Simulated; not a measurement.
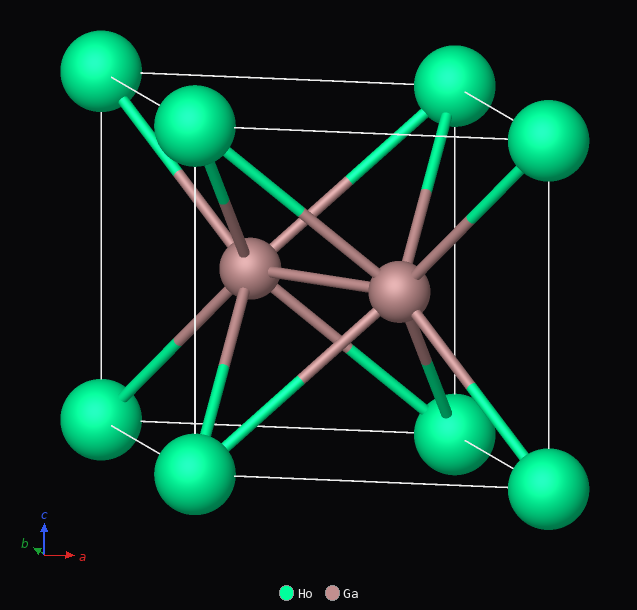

The image is a ball-and-stick drawing of a crystal, viewed slightly off an axis. The wireframe shows the conventional unit cell.

Edges and angles: a = 4.20 Å, b = 4.20 Å, c = 4.04 Å, α = 90.00°, β = 90.00°, γ = 120.00°.

Treated as bonds: Ga–Ga up to 2.71 Å, Ga–Ho up to 3.53 Å (cut-off distances).

Question: Determine the stoichiometry.

Answer: HoGa₂. The cell holds 1 Ho, 2 Ga, counting shared atoms by their share.

Question: Give the space group.

Answer: P6/mmm (No. 191), with Ho on 1a and Ga on 2d.

Question: Describe the bonded network.

Answer: The bonds build a three-dimensional framework.

The cell started as a structure as deposited in the Crystallography Open Database. Earlier steps of the study may have refined or changed the cell and positions. It went into a calculation with the program.

The run behind this (3 atoms in its input) needed 8.6 min (wall time) on one thread (processor not recorded). The program was a development build.
